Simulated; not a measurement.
Cell and atoms:

```
Zr Ti
1.0
     4.23591    0.00000    0.00000
     0.00000    4.56598    0.00000
     0.00000    0.00000    4.19777
Zr Ti
2 2
Cartesian
  2.1180 0.0000 2.0989
  0.0000 2.2830 2.0989
  0.0000 0.0000 0.0000
  2.1180 2.2830 0.0000
```

**Summarise the structure in words.**

Formula: ZrTi. It belongs to space group Cmmm (No. 65) and has a base-centred orthorhombic lattice. Atoms per cell: 4 (2 Zr, 2 Ti). Each Zr atom is coordinated by eight Ti and four Zr in a cuboctahedral arrangement (2.98 to 3.10 Å to Ti, 3.11 Å to Zr). Each Ti atom is coordinated by eight Zr and four Ti in a cuboctahedral arrangement (2.98 to 3.10 Å to Zr, 3.11 Å to Ti). The bonds build a three-dimensional framework.

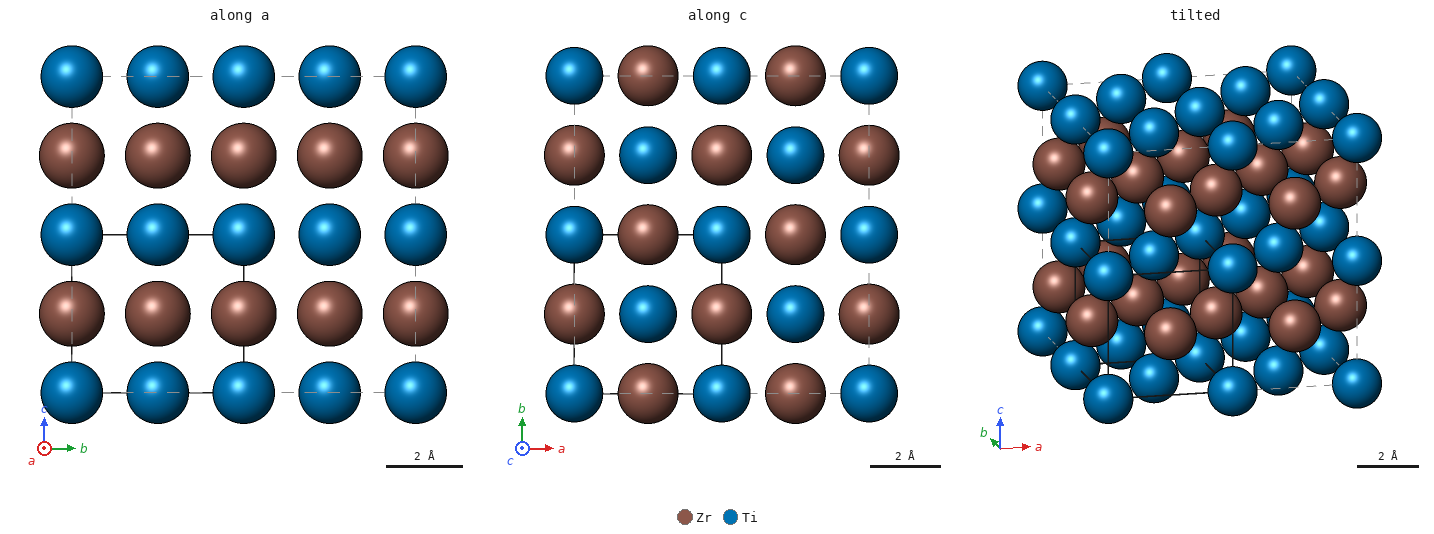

Shown here is a spheres-only view of the crystal, taken along the a axis, along the c axis and slightly off an axis. The solid box is one conventional unit cell, and 2×2×2 cells are shown. Colours: zirconium brown, titanium blue.

The structure comes from a structure listed in the Materials Project. The cell was then strained or its atoms displaced on purpose. The program was used for an electronic-structure calculation on it.

At this level of theory the cell isn't at rest (stretched, at -7 GPa), so its distances can differ from those at equilibrium, the more so the softer the solid.

The LDA single point behind this (2 atoms in its input) took 26 s of wall time on one thread (processor not recorded). Command: `dft run input.yaml --threads 1 --pin off --max-ram 1228MiB --backend cpu --events-out ev --progress --plain --runs-dir out`. The program was a development build.
